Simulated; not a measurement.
System: ZrN, space group Fm-3m (No. 225).

The given structure:
```yaml
crystal:
  lattice:
    - [0.00000, 2.30000, 2.30000]
    - [2.30000, 0.00000, 2.30000]
    - [2.30000, 2.30000, 0.00000]
  atoms:
    - { symbol: Zr, position: [0.50000, 0.50000, 0.50000] }
    - { symbol: N, position: [0.00000, 0.00000, 0.00000] }
```

Calculation: all-electron LAPW DFT, no spin polarisation; energies at scaled volumes of the given cell, shape and fractions fixed, counted from the fit's minimum, third-order Birch-Murnaghan fit. Level: r2SCAN.

- k mesh: 10×10×10
- occupations: Fermi–Dirac
- smearing width: 0.05 eV
- potentials: all electron LAPW, scalar relativistic
- program settings: basis error eV/atom 0.001

Describe the result: the energy and pressure against volume. The volume takes the values 11.44, 11.68, 11.92, 12.17, 12.41, 12.65, 12.90 Å³/atom.

A third-order Birch–Murnaghan fit gives V0 = 12.06 Å³/atom, B0 = 262 GPa and B′ = 4.2. The energy is 28.66 meV/atom at volume 11.44 Å³/atom and 42.44 meV/atom at 12.90 Å³/atom; the lowest computed point is at volume 12.17 Å³/atom (0.79 meV/atom), in a single well. The pressure falls from 15.50 GPa at volume 11.44 Å³/atom to −15.27 GPa at 12.90 Å³/atom, and changes sign near 12.06 Å³/atom.

```tsv
volume (Å³/atom)	energy (meV/atom)	pressure (GPa)
11.44	28.66	15.50
11.68	10.22	8.92
11.92	1.24	3.00
12.17	0.79	-2.32
12.41	8.01	-7.10
12.65	22.13	-11.40
12.90	42.44	-15.27
```

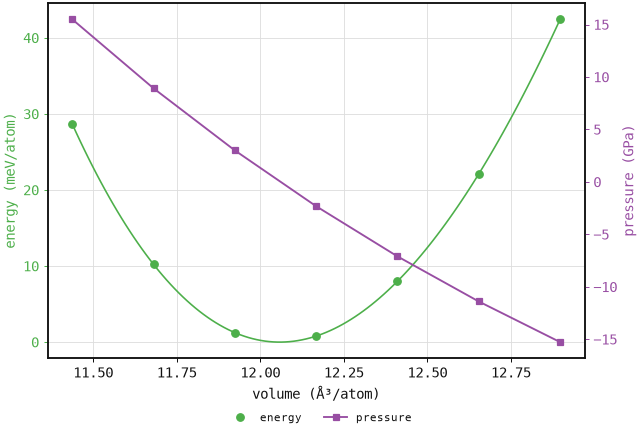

Time and hardware: the r2SCAN equation of state behind this (2 atoms in its input) needed 64 s of wall time on one thread of AMD EPYC 7R43 (Zen 3). The host was shared, so the time is rough. The program was a development build.
